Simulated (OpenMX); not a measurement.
# A series of single points on NdN

System: NdN (Fm-3m, 2 atoms in the cell).
Method: Kohn-Sham DFT of a periodic cell, PBE, OpenMX 2013 PBE set, spin-polarised (OpenMX 3.8.5).

The 7 runs differ only in the geometry, by an even scaling of the cell at fixed fractional positions. The structure derives from an entry of the Crystallography Open Database.

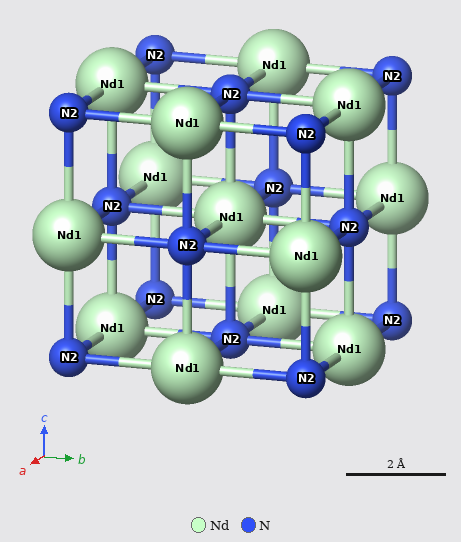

Figure 1. The structure of run 4 (ball-and-stick view of the cell 4 times as large as that of the calculation, set on its symmetry axes, seen slightly off an axis; atoms are numbered from 1 in the order of the input).

## Input of run 4
```
System.CurrrentDirectory             ./
System.Name                          NdN
DATA.PATH                            ./DFT_DATA13
level.of.stdout                      1
level.of.fileout                     0
Species.Number                       2
<Definition.of.Atomic.Species
  Nd  Nd8.0-s3p2d2f1         Nd_PBE13
  N   N6.0-s2p2d1            N_PBE13
Definition.of.Atomic.Species>

Atoms.Number                         2
Atoms.SpeciesAndCoordinates.Unit     FRAC
<Atoms.SpeciesAndCoordinates
    1  Nd    0.5000000000    0.5000000000    0.5000000000   8.500  5.500
    2  N     0.0000000000    0.0000000000    0.0000000000   2.500  2.500
Atoms.SpeciesAndCoordinates>

Atoms.UnitVectors.Unit               Ang
<Atoms.UnitVectors
     0.0000000000    2.5660000000    2.5660000000
     2.5660000000    0.0000000000    2.5660000000
     2.5660000000    2.5660000000    0.0000000000
Atoms.UnitVectors>

scf.XcType                           GGA-PBE
scf.SpinPolarization                 on
scf.ElectronicTemperature            580.226
scf.energycutoff                     400.0
scf.maxIter                          160
scf.EigenvalueSolver                 band
scf.Kgrid                            9 9 9
scf.Mixing.Type                      rmm-diisk
scf.Init.Mixing.Weight               0.01
scf.Min.Mixing.Weight                0.001
scf.Max.Mixing.Weight                0.2
scf.Mixing.History                   40
scf.Mixing.StartPulay                15
scf.criterion                        1.0e-8
scf.stress.tensor                    on
MD.Type                              nomd
```

Command:
```bash
openmx NdN.dat -nt 1 > NdN.std
```

Run 6 has the same physical settings and fractional positions; its lattice vectors (Å) are:
```
   0.000000    2.599767    2.599767
   2.599767    0.000000    2.599767
   2.599767    2.599767    0.000000
```

## Results, with one run withheld

```tsv
run	volume per atom (Å³)	free energy per atom, from the lowest run given (meV)
1	15.882	11.73
2	16.220	3.05
3	16.558	0.00
4	16.895	2.45
5	17.233	9.50
6	17.571	?
7	17.909	35.78
```

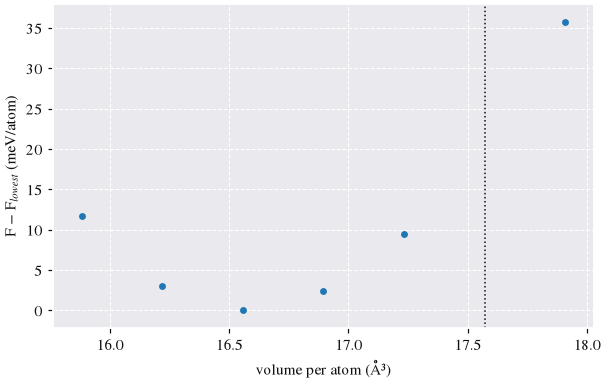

Figure 2. Free energy per atom of the runs given; the dotted line marks run 6.

Fit the runs given and predict run 6.

A cubic polynomial in V^(−2/3) (the Birch–Murnaghan form), fitted to the 6 runs given, misses them by at most 0.08 meV per atom. With x = V^(−2/3) − 0.15269 Å⁻², it reads F = 0.90233 − 1400 x + 5.9445e+05 x² + 8.9183e+05 x³ (meV per atom). At run 6 it gives 20.75 meV per atom, and the run itself gives 20.81. The fit has its minimum at 16.569 Å³ per atom, where V d²F/dV² gives 122 GPa: the bulk modulus at this level, since symmetry fixes the shape and the positions.

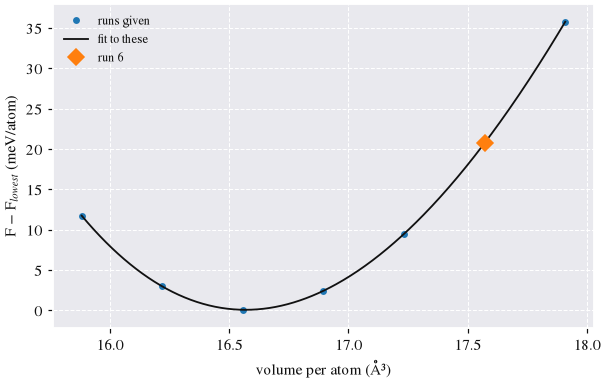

Figure 3. The fit and the withheld run.

## Some lines of the output (run 6)
```
[...]
  Cell_Volume =    237.153641913567 (Bohr^3)
        Total energy (Hartree) at MD = 1
   kloop=0
   kloop=1
   kloop=364
```

Notes: With a small basis of atomic orbitals these values can differ much from converged plane-wave results.

Time and hardware: 6 of the runs behind this (PBE single point; inputs of 2 atoms) took 5.1 to 7.9 min of wall time each (median 6.4 min), on one thread of Arm Neoverse V1. The hosts were shared, so the times are rough.
